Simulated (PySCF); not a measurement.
## Energy of SnS along an even scaling of the cell

System: SnS (Fm-3m, 2 atoms in the cell).
Method: Kohn-Sham DFT of a periodic cell in Gaussian orbitals, LDA, DZVP-MOLOPT-SR/GTH-PBE, no spin polarisation (PySCF 2.14.0).

The 7 runs differ only in the geometry, by an even scaling of the cell at fixed fractional positions. The structure derives from an entry of the Crystallography Open Database.

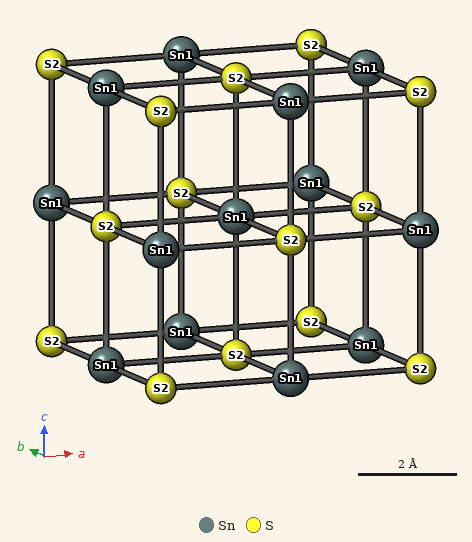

Figure 1. The structure of run 4 (ball-and-stick view of the cell 4 times as large as that of the calculation, set on its symmetry axes, seen slightly off an axis; atoms are numbered from 1 in the order of the input).

### Input file of run 4
```python
import json
import numpy as np
from pyscf.pbc import gto, scf, dft, df

cell = gto.Cell()
cell.basis = {'S': 'DZVP-MOLOPT-SR-GTH-q6', 'Sn': 'DZVP-MOLOPT-SR-GTH-q4'}
cell.pseudo = {'S': 'GTH-PBE-q6', 'Sn': 'GTH-PBE-q4'}
cell.fromfile('SnS.cif')
cell.ke_cutoff = 66  # hartree
cell.exp_to_discard = 0.02
cell.precision = 1e-08
cell.space_group_symmetry = True
cell.symmorphic = False
cell.max_memory = 5880  # MB
cell.verbose = 4
cell.build()

res = {}
kpts = cell.make_kpts([5, 5, 5], space_group_symmetry=True, time_reversal_symmetry=True)
cell.space_group_symmetry = False  # the mesh holds the operations; no search on the supercells of the integral code
mf = dft.KRKS(cell, kpts, xc='LDA_X,LDA_C_PW')
mf = mf.multigrid_numint()
mf = mf.smearing(sigma=0.00183747, method='fermi')  # hartree
mf.conv_tol = 1e-07
mf.max_cycle = 60

mf.kernel()
res.update(converged=bool(mf.converged), e_tot=mf.e_tot, nelec=cell.nelectron, nao=cell.nao, mesh=list(map(int, cell.mesh)), a=cell.lattice_vectors().tolist(), coords=cell.atom_coords().tolist(),
           mo_energy=[np.real(x).tolist() for x in mf.mo_energy], mo_occ=[np.real(x).tolist() for x in mf.mo_occ])
res.update(e_free=mf.e_free, e_zero=mf.e_zero)
res.update(kpts=kpts.kpts_scaled_ibz.tolist(), weights=kpts.weights_ibz.tolist())
res['parts'] = {k: float(np.real(v)) for k, v in mf.scf_summary.items() if np.isscalar(v)}
json.dump(res, open('results.json', 'w'))
if not mf.converged:
    raise SystemExit('SCF not converged')

print('levels (eV)')
for i, kp in enumerate(res['kpts'][:40]):
    print('k %7.4f %7.4f %7.4f  ' % tuple(kp), ' '.join('%.3f' % (x * 27.211386) for x in res['mo_energy'][i][:10]))

mf = mf.to_khf()  # unfold to the whole mesh
kpts = mf.kpts
# Mulliken populations
dm, s = np.asarray(mf.make_rdm1()), np.asarray(mf.get_ovlp())
sites = cell.aoslice_by_atom()[:, 2:]
tot = np.einsum('kij,kji->i', dm, s).real / len(kpts)
res['mulliken'] = [cell.atom_charge(i) - tot[a0:a1].sum() for i, (a0, a1) in enumerate(sites)]
print('Mulliken charges', np.round(res['mulliken'], 5))
res['done'] = True
json.dump(res, open('results.json', 'w'))
```

### File SnS.cif of run 4
```
data_SnS
_cell_length_a 4.10121933
_cell_length_b 4.10121933
_cell_length_c 4.10121933
_cell_angle_alpha 60.00000000
_cell_angle_beta 60.00000000
_cell_angle_gamma 60.00000000
_space_group_name_H-M_alt 'P1'
_space_group_name_Hall 'P 1'
_space_group_IT_number 1
loop_
_space_group_symop_operation_xyz
'x,y,z'
loop_
_atom_site_label
_atom_site_type_symbol
_atom_site_symmetry_multiplicity
_atom_site_Wyckoff_symbol
_atom_site_fract_x
_atom_site_fract_y
_atom_site_fract_z
_atom_site_occupancy
Sn1 Sn 1 a 0.5000000000 0.5000000000 0.5000000000 1
S1 S 1 a 0.0000000000 0.0000000000 0.0000000000 1
```

Command:
```bash
OMP_NUM_THREADS=4 python -u run.py > log
```

Lattice vectors (Å) and fractional positions of run 4:
```
   0.000000    2.900000    2.900000
   2.900000    0.000000    2.900000
   2.900000    2.900000    0.000000
Sn  0.500000  0.500000  0.500000
S   0.000000  0.000000  0.000000
```

Run 6 has the same physical settings and fractional positions; its lattice vectors (Å) are:
```
   0.000000    2.938162    2.938162
   2.938162    0.000000    2.938162
   2.938162    2.938162    0.000000
```

### Results, with one run withheld

| run | volume per atom (Å³) | free energy per atom, from the lowest run given (meV) | gap on the mesh (eV) |
| --- | --- | --- | --- |
| 1 | 22.926 | 20.82 | 1.01 |
| 2 | 23.413 | 9.40 | 1.06 |
| 3 | 23.901 | 2.61 | 1.11 |
| 4 | 24.389 | 0.00 | 1.16 |
| 5 | 24.877 | 1.15 | 1.20 |
| 6 | 25.365 | ? | ? |
| 7 | 25.852 | 13.30 | 1.27 |

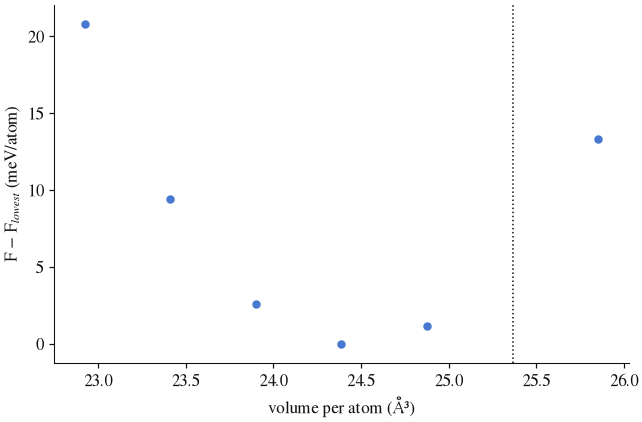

Figure 2. Free energy per atom of the runs given; the dotted line marks run 6.

Estimate the energy of run 6 from the others.

A cubic polynomial in V^(−2/3) (the Birch–Murnaghan form), fitted to the 6 runs given, misses them by under 0.01 meV per atom. With x = V^(−2/3) − 0.11954 Å⁻², it reads F = 0.56027 + 1361.2 x + 7.452e+05 x² + 7.2408e+05 x³ (meV per atom). At run 6 it gives 5.71 meV per atom, and the run itself gives 5.70. The fit has its minimum at 24.476 Å³ per atom, where V d²F/dV² gives 60.9 GPa: the bulk modulus at this level, since symmetry fixes the shape and the positions. The gap on the mesh goes, without turning, from 1.01 eV in run 1 to 1.27 eV in run 7; run 6 has 1.24 eV. These are gaps of this functional on this mesh, which can miss the band edges; they aren't the measured gap.

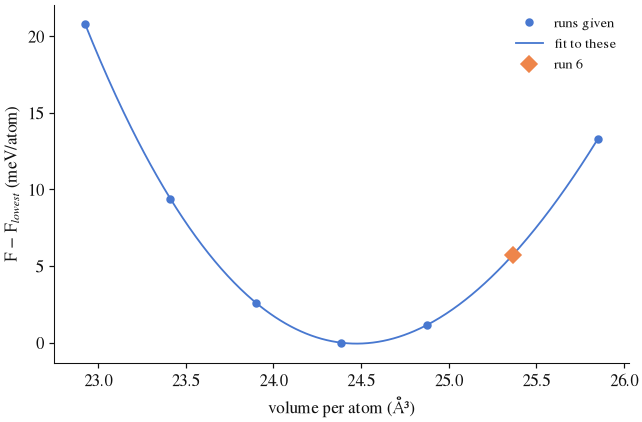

Figure 3. The fit and the withheld run.

### Output, shortened to warnings, some set-up lines, iterations and results (run 6)
```
k-points in IBZ                         weights
[...]
cycle= 1 E= -13.6141406731906  delta_E= -0.293  |g|= 1.17  |ddm|= 7.98
cycle= 2 E= -13.5086314753194  delta_E= 0.106  |g|= 1.84  |ddm|= 5.89
cycle= 3 E= -13.7002435135308  delta_E= -0.192  |g|= 0.0174  |ddm|= 3.45
cycle= 4 E= -13.7002640688976  delta_E= -2.06e-05  |g|= 0.00459  |ddm|= 0.0605
cycle= 5 E= -13.7002652944679  delta_E= -1.23e-06  |g|= 0.000307  |ddm|= 0.0087
cycle= 6 E= -13.7002653004613  delta_E= -5.99e-09  |g|= 2.24e-05  |ddm|= 0.000615
    sigma = 0.00183747  Optimized mu = 0.227555396522  entropy = 2.65999391861e-05
nelec by numeric integration = 10.000000000000004
    Total E(T) = -13.7002653004272  Free energy = -13.7002653493038  E0 = -13.7002653248655
Extra cycle  E= -13.7002653004272  delta_E= 3.41e-11  |g|= 3.75e-05  |ddm|= 0.000122
converged SCF energy = -13.7002653004272
levels (eV)
k  0.0000  0.0000  0.0000   -7.808 0.960 3.405 3.405 3.405 10.633 10.633 10.633 12.465 12.465
k  0.6000  0.6000 -0.0000   -6.667 -0.588 1.403 2.131 2.131 9.260 10.414 11.071 11.071 16.275
k  0.6000  0.6000  0.6000   -6.899 -1.972 3.518 3.518 5.518 6.864 7.579 7.579 14.480 17.102
k  0.8000  0.4000  0.4000   -6.495 -0.829 0.406 2.309 2.957 9.257 9.986 10.982 11.375 18.445
k  0.8000  0.6000  0.4000   -6.562 -1.248 1.337 1.496 4.540 7.713 10.065 10.095 13.197 16.087
k  0.8000  0.8000 -0.0000   -7.428 -0.258 2.864 2.864 4.701 7.522 10.422 10.422 10.832 15.086
k  0.8000  0.8000  0.2000   -6.915 -1.293 2.461 2.706 3.994 7.986 9.400 9.477 11.790 17.375
k  0.8000  0.8000  0.4000   -6.653 -1.847 1.808 3.127 4.653 7.378 8.107 9.771 14.678 16.288
k  0.8000  0.8000  0.6000   -7.109 -1.177 2.185 3.664 5.573 6.812 7.776 9.879 14.100 14.475
k  0.8000  0.8000  0.8000   -7.520 -0.360 3.430 3.430 4.411 8.760 9.036 9.036 13.149 13.716
Mulliken charges [ 0.41993 -0.41993]
```

Run times: 7 timed runs behind this (inputs of 2 atoms) needed 12 to 14 s of wall time each (median 13 s), on 4 threads of Intel Xeon 6975P-C (Granite Rapids). The hosts were shared with other jobs.
